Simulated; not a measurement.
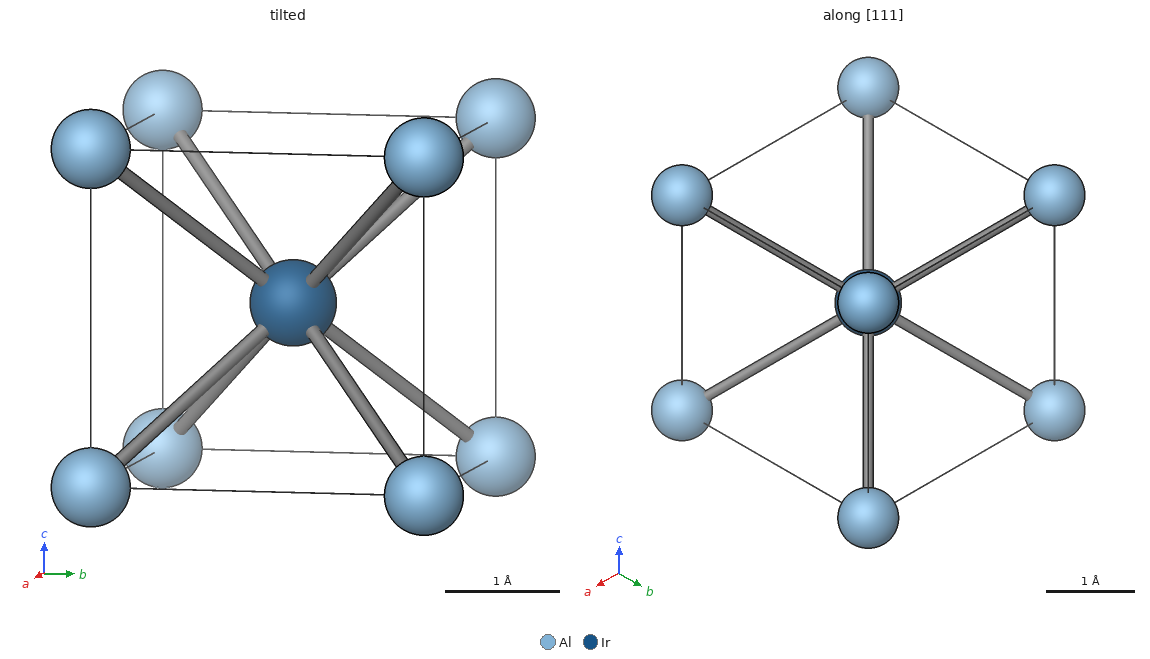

We look at a ball-and-stick model of the crystal slightly off an axis and along [111]. The lines enclose the conventional unit cell; boundary atoms appear with their images.

What structure is drawn here?

- The formula is AlIr.
- The symmetry is that of Pm-3m (No. 221), on a primitive cubic lattice.
- It belongs to the family called caesium chloride (CsCl, B2) type.
- One cell contains 1 Al, 1 Ir, 2 atoms in all.
- Al bonds to eight Ir in a cubic arrangement at about 2.6 Å. Ir is linked to eight Al in a cubic arrangement at about 2.6 Å. Some metal-metal contacts may not be counted.
- The bonds build a three-dimensional framework.

The starting point was a structure listed in the Materials Project. Earlier steps of the study may have refined or changed the cell and positions. It went into a calculation with the program.

At this level of theory the cell isn't at rest (compressed, at 6 GPa), so its distances can differ from those at equilibrium, the more so the softer the solid.

Run time: the PBE single point behind this (2 atoms in its input) took 3.1 s (wall time) on one thread of Intel Xeon at 2.5 GHz (Skylake/Cascade Lake), with a peak memory of 0.28 GiB. The host was shared with other jobs. The program was a development build.
